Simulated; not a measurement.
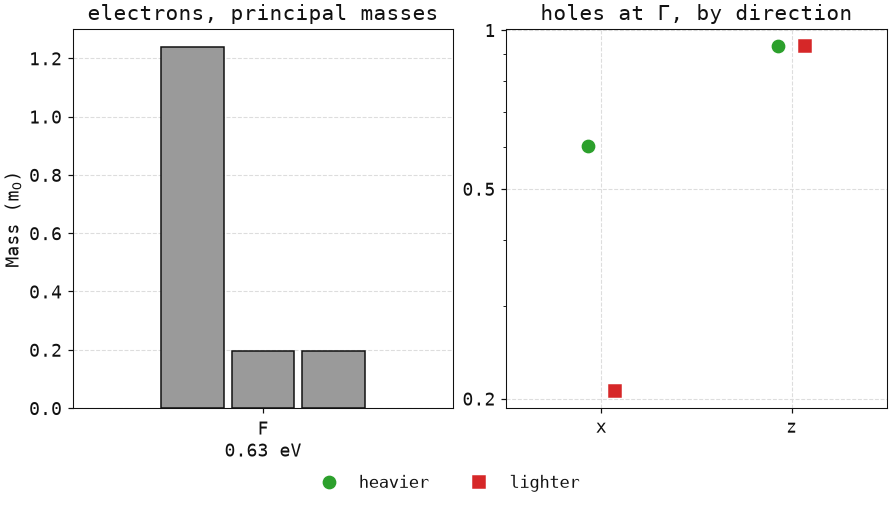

Effective masses at the band extrema of SrHfN2, space group R-3m, 4 atoms in the primitive cell, in a cell relaxed beforehand (a = 3.341 Å, c = 17.714 Å (hexagonal axes)), in units of the free-electron mass, from finite differences of the levels. Left, the three principal masses of each conduction valley, with its energy above the valence top; right, the masses of the bands that meet at the valence top.

Computed with an electronic-structure code: r2SCAN, built-in PAW set, no spin polarisation, no spin-orbit coupling, 8×8×8 k mesh, 500 eV cutoff, fixed occupations.

What are the masses of the lowest valley?

It lies at F, 0.63 eV above the valence top, with one mass of 1.24 and two of 0.196. Its 3 equivalent valleys give a density-of-states mass N^(2/3) (m1 m2 m3)^(1/3) = 0.753.

How do the hole masses depend on direction?

Along x (in the plane) 0.604 and 0.207; along z (along c) 0.931 and 0.931.

Not shown: a further valence band at Γ, 0.199 eV under the top.

Spin-orbit coupling is left out, which matters for Hf. The PAW data sets were made with another functional. LDA, GGA and most meta-GGA functionals understate gaps. The cell comes from a database of computed structures, and whether it is the stable form of this composition wasn't checked. Without spin-orbit coupling the bands that meet at the top aren't the heavy and light holes of experiment. An understated gap makes light masses too light.

Cost: the run behind this (4 atoms in its input) took 14 s on one thread of Intel Xeon Platinum 8488C (Sapphire Rapids), with a peak memory of 0.54 GiB. Command: `dft run input.yaml --threads 1 --pin off --max-ram 3072MiB --backend cpu --events-out ev --progress --plain --runs-dir out`. The host was shared, so the time is rough. The program was a development build.
